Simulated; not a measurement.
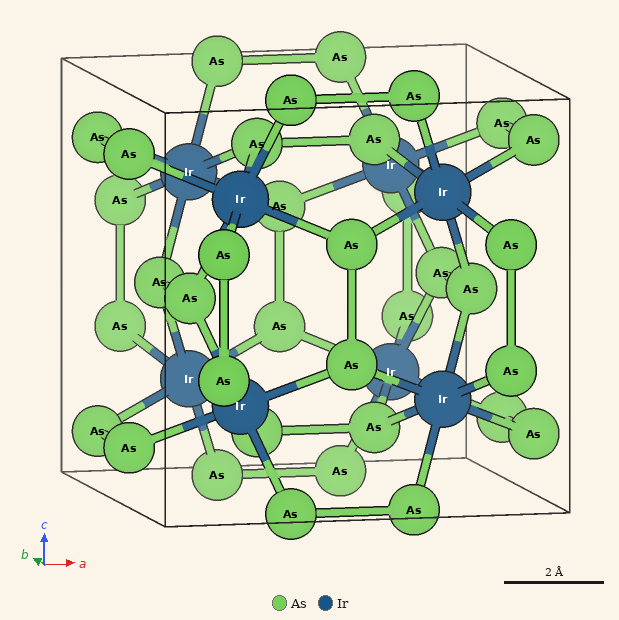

Ball-and-stick representation of a periodic structure, projected slightly off an axis. The box is the conventional unit cell; atoms on or close to its faces, edges and corners are drawn wherever they repeat.

As3Ir, space group Im-3 (No. 204), a = 8.515 Å, b = 8.515 Å, c = 8.515 Å, α = 90.00°, β = 90.00°, γ = 90.00°. Starting structure: a structure listed in the Materials Project. Earlier steps of the study may have refined or changed the cell and positions. A calculation with the program used it as input.

This one geometry was computed with an electronic-structure code (DFT, plane waves, PAW) at four levels of theory: PBE, PBE with spin-orbit coupling, r2SCAN and HSE06. It was relaxed beforehand with r2SCAN.

Which level gives the highest pressure at this volume, and what does that say about its equilibrium volume?

Highest: PBE (3.3 GPa) and PBE with spin-orbit coupling (3.3 GPa), which points to the largest equilibrium volume. Lowest, with the smallest volume: HSE06 (-2.0 GPa). Levels within 0.5 GPa of each other can't be told apart.

How does the band gap change with the level of theory?

PBE: a gap of 0.15 eV, direct; PBE with spin-orbit coupling: a gap of 0.17 eV, direct; r2SCAN: a gap of 0.39 eV, direct; HSE06: a gap of 0.76 eV, indirect.

Collect the results in a table.

| level | cutoff (eV) | k-mesh of the run's cell | gap (eV) | pressure (GPa) |
| --- | --- | --- | --- | --- |
| PBE | 420 | 4×4×4 | 0.15 | 3.3 |
| PBE with spin-orbit coupling | 420 | 4×4×4 | 0.17 | 3.3 |
| r2SCAN | 500 | 4×4×4 | 0.39 | 0.0 |
| HSE06 | 420 | 4×4×4 | 0.76 | -2.0 |

Gaps are taken on the k-mesh, the band path or extra points of each run.

Run times: 4 timed runs behind this (inputs of 16 atoms) took 13 s to 5 min of wall time each, on one NVIDIA H100 GPU, with 2 threads of AMD EPYC 7R13 (Zen 3). Of these: PBE band structure, 13 s; r2SCAN single point, 19 s; HSE06 single point, 5 min. The times give a sense of scale, and aren't a controlled comparison. The hosts were shared, so the times are rough. The program was a development build.
